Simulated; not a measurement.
Given this structure:

```
Cu
1.0
     2.56801    0.00000    0.00000
    -1.28401    2.22396    0.00000
     0.00000    0.00000   23.38706
Cu
5
Direct
  0.33333 0.66667 0.32069
  0.66667 0.33333 0.41035
  0.33333 0.66667 0.50000
  0.66667 0.33333 0.58965
  0.33333 0.66667 0.67931
```

Q: What crystal do these data define?

A: The element is copper. The cell holds five atoms. Cu takes three kinds of site: 2h with nine Cu at 2.57 Å; 2i with twelve Cu in an anticuboctahedral arrangement at 2.57 Å; 1d with twelve Cu in an anticuboctahedral arrangement at 2.57 Å. The contacts within bonding distance build Cu layers parallel to (001).

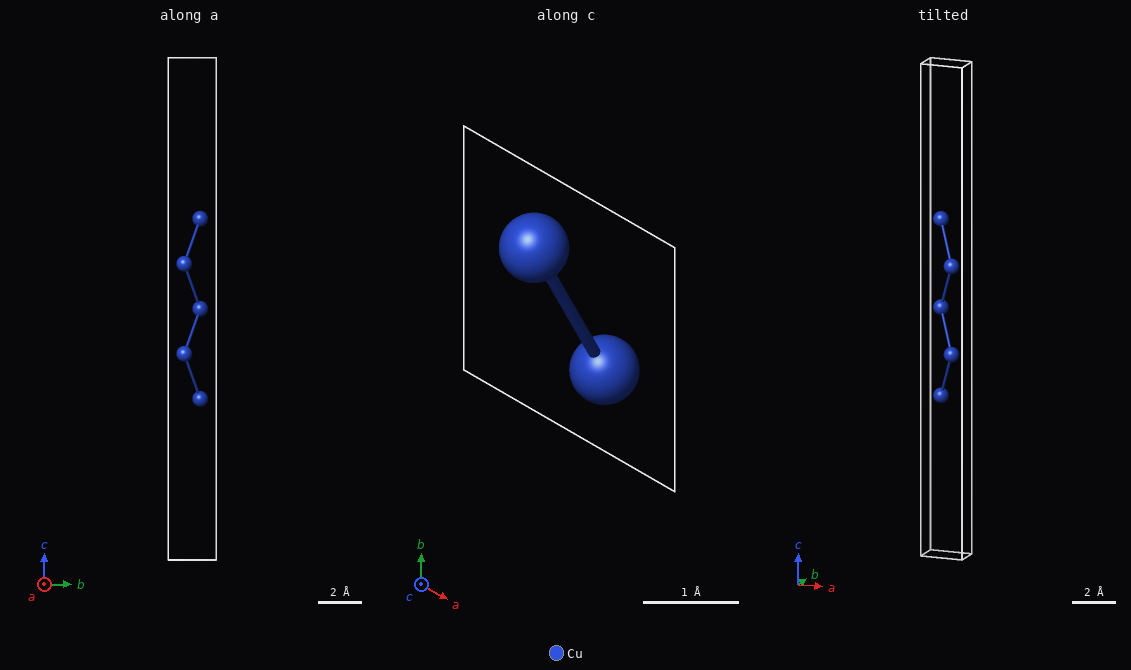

This ball-and-stick model is shown along the a axis, along the c axis and slightly off an axis. The edges of the simulation cell are marked. Colours: copper blue.

Its origin is a structure based on an entry of the Materials Project, from which, or from its relaxed cell, a slab was cut. Earlier steps of the study, as a rule a relaxation of our own, may have changed the cell and positions, so they can lie some per cent off the listed ones. An electronic-structure calculation with the program was run on it.
